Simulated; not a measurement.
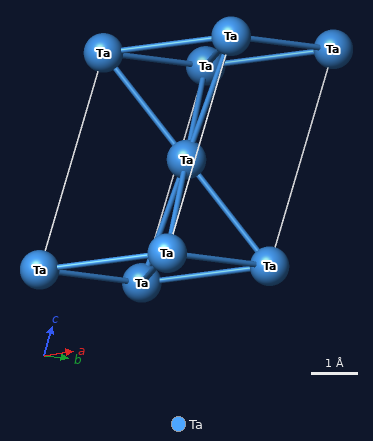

Phonons of crystalline Ta, at the zone centre of a doubled cell. Style: ball-and-stick. Shown: the cell of the calculation, from a free direction.

Computed with DFT PBEsol, scalar-relativistic, plane waves, PAW.

Input
```yaml
crystal:
  lattice:
    - [0.0, -2.0877952336, -2.0877952336]
    - [-2.0877952336, 0.0, -2.0877952336]
    - [2.0877952336, 2.0877952336, -4.1755904672]
  atoms:
    - { symbol: Ta, position: [0.5, 0.5, 0.5] }
    - { symbol: Ta, position: [0.0, 0.0, 0.0] }
basis:
  ecutwfc: 420
kpoints:
  mp_grid: { grid: [24, 24, 24] }
hamiltonian:
  xc: pbesol
scf:
  occupations: { method: gaussian, width: 0.15 }
output:
  eigenvalues: true
phonons:
  method: fd
  supercell: [1, 1, 1]
  amplitude: 0.02
  eigenvectors: true
  dielectric: false
```

Run as
```bash
dft run input.yaml --threads 2 --pin off --max-ram 5120MiB --backend cpu --events-out ev --progress --plain --runs-dir out
```

Q: Give the spectrum at this point.

A: The calculation's cell holds 2 atoms, so there are 3 modes besides the translations, in 2 levels. No level is unstable.

```csv
level,degeneracy,frequency (cm⁻¹),origin
1,2,36,zone boundary
2,1,192,zone boundary
```

The displacement patterns (one member of each degenerate set):

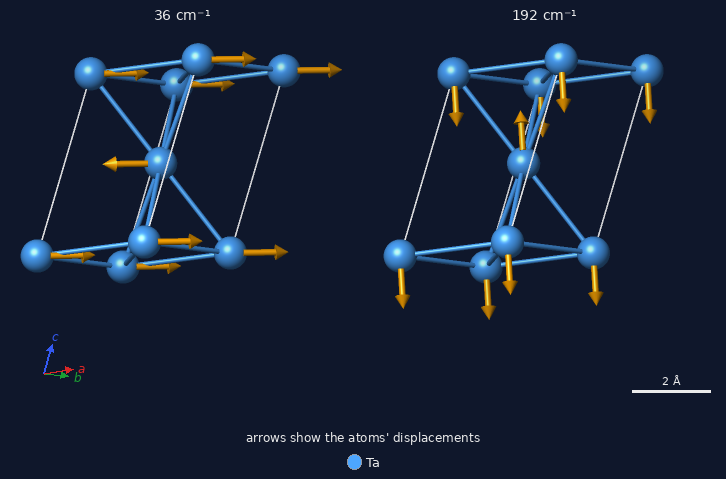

Cost: the PBEsol phonon run behind this needed 4.9 min of wall time on 2 threads of AMD EPYC 7571, with a peak memory of 2.6 GiB. The host was shared, so the time is rough. The program was a development build.
